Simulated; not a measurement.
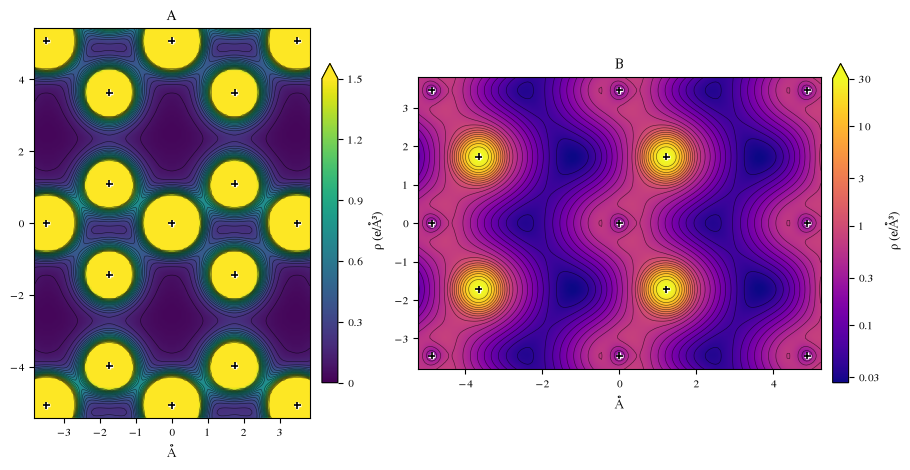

The valence charge density (pseudo) of 2 systems, each on a plane through atoms (crosses mark nuclei in the plane).

Level of theory: DFT, r2SCAN with spin-orbit coupling, plane waves, PAW.

System 1: ZrO2, the (100) plane of the conventional cell. Space group P4₂/nmc; a cell that goes back to a database of computed crystals (as listed there, or changed since), not necessarily the ambient phase; started from the database structure prototype, which need not be the ambient phase; changed on purpose from its base cell (hydrostatic strain -3.0%); computed pressure about 22 GPa in this cell.

System 2: BAs, the (011) plane of the conventional cell. Space group F-43m; started from the zincblende prototype, which need not be the ambient phase; changed on purpose from its base cell (hydrostatic strain +2.0%); computed pressure about −7 GPa in this cell.

```cif
data_structure
_symmetry_space_group_name_H-M 'P 1'
_symmetry_Int_Tables_number 1
_cell_length_a 4.8794
_cell_length_b 4.8794
_cell_length_c 4.8794
_cell_angle_alpha 90.000
_cell_angle_beta 90.000
_cell_angle_gamma 90.000
_cell_volume 116.17
loop_
_atom_site_label
_atom_site_type_symbol
_atom_site_fract_x
_atom_site_fract_y
_atom_site_fract_z
_atom_site_occupancy
B1 B 0.50000 0.50000 0.00000 1
B2 B 0.00000 0.50000 0.50000 1
B3 B 0.00000 0.00000 0.00000 1
B4 B 0.50000 0.00000 0.50000 1
As1 As 0.25000 0.75000 0.25000 1
As2 As 0.75000 0.75000 0.75000 1
As3 As 0.75000 0.25000 0.25000 1
As4 As 0.25000 0.25000 0.75000 1
```

Question: Which map belongs to which system?

Answer: Panel A is system 1, ZrO2: the plane holds Zr and O. Zr–O (2.06 Å): the density is about 0.74 e/Å³ at the midpoint. Panel B is system 2, BAs: the plane holds B and As. B–As (2.11 Å): ρ at the midpoint is about 0.75 e/Å³.

Cost: of two timed runs behind this (inputs of 2 to 6 atoms), the shorter needed 4.7 s of wall time and the longer 29 s, on one NVIDIA H100 GPU, with 2 threads of AMD EPYC 7R13 (Zen 3). The hosts were shared, and the program was a development build.
